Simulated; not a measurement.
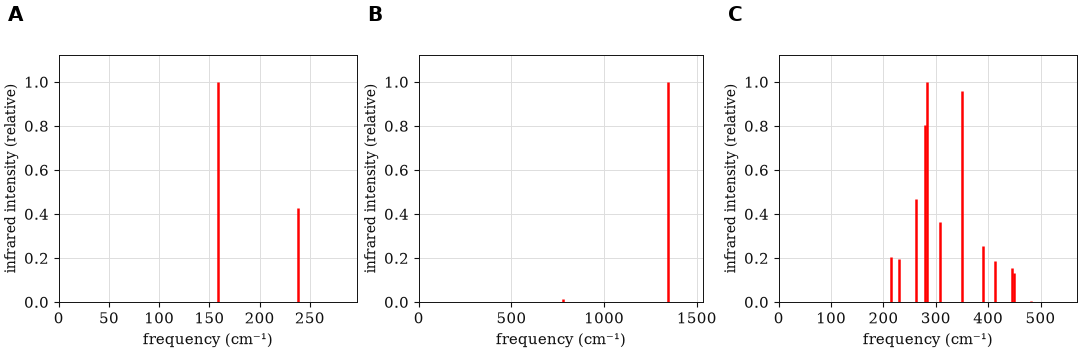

Each panel shows the infrared spectrum of the zone-centre phonons for one of these solids: BN, R3m (No. 160), 11.6 Å³/atom; Cd₄Se₃S, P-43m (No. 215), 28.8 Å³/atom; YScO₃, R3c (No. 161), 13.1 Å³/atom.

Method: infrared-active and silent optical phonons at the zone centre of an insulator with atoms at rest in the given cell, intensity summed over the level, zero macroscopic field, imaginary frequencies are negative, field response on a mesh refined by the program; PAW. Level: PBE, no spin polarisation.

### Which panel belongs to which solid?

A is Cd₄Se₃S (strongest line at 158.3, highest clear line at 238.2 cm⁻¹); B is BN (strongest line at 1342.3, highest clear line at 1342.3 cm⁻¹); C is YScO₃ (strongest line at 283.1, highest clear line at 449.6 cm⁻¹).

For Cd₄Se₃S, limits of the calculation: field response not converged on the k mesh.

Time and hardware: 3 timed runs behind this (PBE phonon) took 64 s to 25 min of wall time each, on 1 to 4 threads of AMD EPYC 7R43 (Zen 3) or Arm Neoverse V2. The hosts were shared, so the times are rough. The program was a development build.
